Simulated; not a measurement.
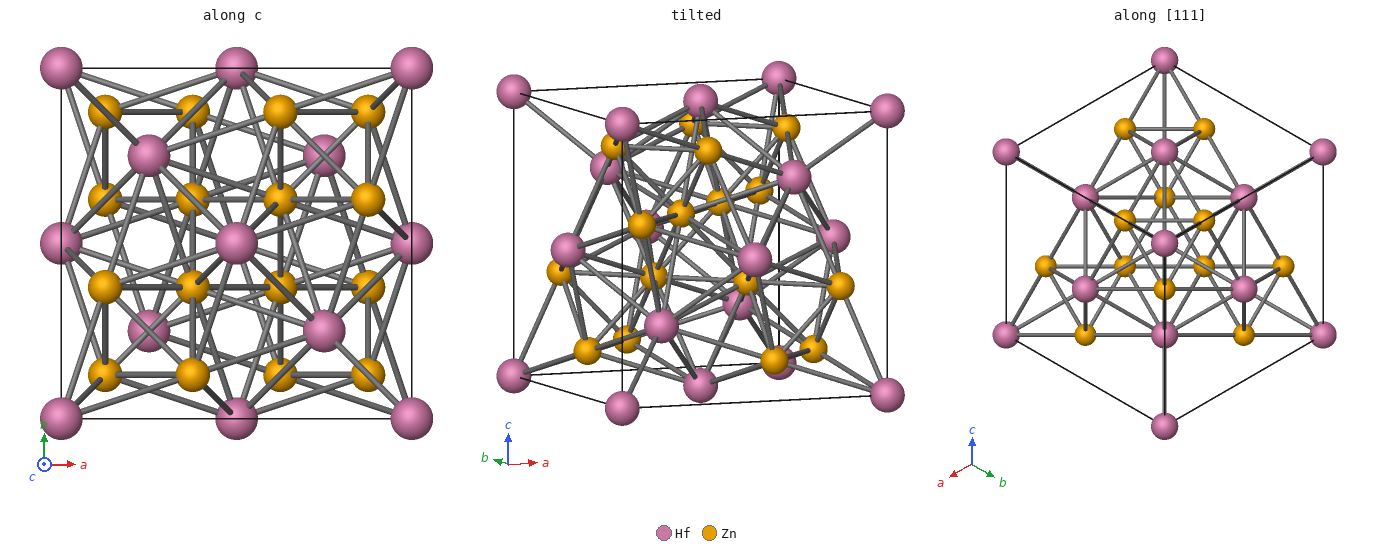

Ball-and-stick representation of a periodic structure, projected along the c axis, slightly off an axis and along [111]. One conventional unit cell is framed, with atoms on its boundary repeated.

- The stoichiometry is HfZn$_{2}$.
- The atoms follow space group Fd-3m (No. 227); the Bravais lattice is face-centred cubic.
- Prototype: cubic Laves phase (C15, MgCu₂ type).
- The cell has 24 atoms, namely 8 Hf, 16 Zn.
- The Hf atoms are each bonded to twelve Zn and four Hf. Zn bonds to six Hf and six Zn.
- The bonds build a three-dimensional framework.

The model was built from a structure as deposited in the Crystallography Open Database. This is the structure after a relaxation with DFT PBEsol, scalar-relativistic, plane waves, PAW.

Cost: a run of the PBEsol cell relaxation behind this (6 atoms in its input) took 71 s of wall time on one thread of Arm Neoverse V1, with a peak memory of 0.49 GiB. The host was shared with other jobs. The program was a development build.
